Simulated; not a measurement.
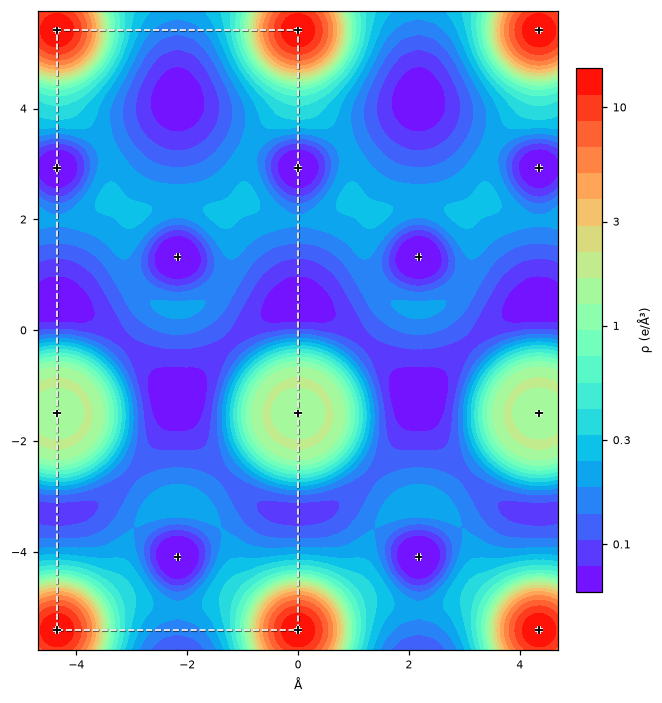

The valence charge density (pseudo) on a plane through atoms (crosses mark nuclei in the plane).

All numbers below come from an electronic-structure code, Kohn-Sham DFT of a periodic cell, PBEsol, built-in PAW.

Candidates:
A. LaAl3Au, a = 4.35 Å, b = 4.35 Å, c = 10.82 Å, α = 90.00°, β = 90.00°, γ = 90.00°. Space group I4mm; a structure from a database of computed crystals, not necessarily the ambient phase.
B. Fe, a = 2.43 Å, b = 2.43 Å, c = 3.85 Å, α = 90.00°, β = 90.00°, γ = 120.00°. Space group P6₃/mmc; a structure from a database of computed crystals, not necessarily the ambient phase; the program warned that a starting moment wasn't kept; spin-polarised, but the moments vanished.
C. TiSb2, a = 6.66 Å, b = 6.66 Å, c = 5.82 Å, α = 90.00°, β = 90.00°, γ = 90.00°. Space group I4/mcm; computed pressure about −2 GPa in this cell.

### Which system is this?

Candidate A: LaAl3Au on the (100) plane of the conventional cell, which holds Au, La and Al. Al–Au (2.48 Å): ρ is about 0.49 e/Å³ halfway. Al–Al (2.70 Å): the density is about 0.25 e/Å³ at the midpoint.

Wall times: PBEsol band structure (6 atoms), 40 s on one thread of Intel Xeon at 2.3 GHz; PBEsol cell relaxation (2 runs, 2 to 5 atoms), 15 s to 1.7 min each on 2 threads of Arm Neoverse V1. Each time covers all that its run computed. The hosts were shared, and the program was a development build.
